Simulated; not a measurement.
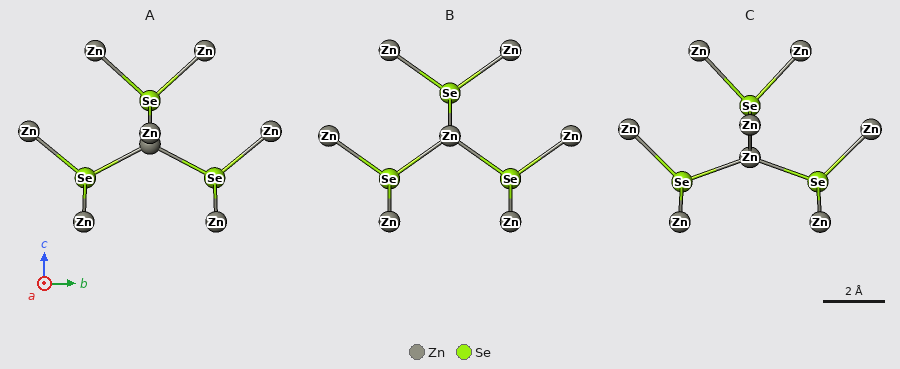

3 geometries from one relaxation of a defect cell of composition Zn$_{8}$Se$_{7}$ (cell charge +2) (started half-way along a vacancy jump, in the symmetry of that start), in shuffled order. Style: ball-and-stick. Shown: the atoms within 4.2 Å of the atom that moves most (axes of the conventional cell (2 times the calculation's cell)), along the a axis. Lengths and directions refer to the drawn axes.

The calculation used an electronic-structure code, DFT PBEsol, scalar-relativistic, plane waves, PAW. (plane-wave cutoff 420 eV; k-point mesh 4 × 4 × 4; occupations gaussian; smearing width 0.05 eV; no spin polarisation; atoms relaxed in a fixed cell; force threshold 0.02 eV/Å; at most 60 steps)

**Put them in the order of the run, from the start to the converged end.**

B, A, C. They are steps 0, 3, 8, at +18.812 eV per cell of the calculation, +0.306 eV per cell of the calculation relative to the last. Over 7 accepted moves (8 points after the start) the energy falls by 18.812 eV per cell of the calculation. The largest force component goes from 74 to 0.011 eV/Å. 1 step only repeated the SCF at the same geometry. The atom that moves furthest is a Zn atom (0.70 Å along −c). Largest moves by element: Zn 0.70 Å, Se 0.46 Å. The cell doesn't change. Among the contacts that change: Se–Zn 2.439 → 2.253 Å, Se–Zn 2.439 → 2.375 Å, Se–Zn 2.439 → 2.491 Å, Se–Zn 2.439 → 2.464 Å. Among the angles between lasting bonds that change: Se–Zn–Se 109.5° → 147.3°, Se–Zn–Se 109.5° → 140.5°, Zn–Se–Zn 109.5° → 85.5°. Cost: 3.3 min on 4 threads of Intel(R) Xeon(R) Platinum 8488C (Sapphire Rapids) (shared host), peak memory 1.6 GiB.

Limits of the set-up: the periodic images lie only 8.0 Å apart, so the values are limited by the cell's size; the cell is charged, on a uniform background, and energies carry no finite-size correction.
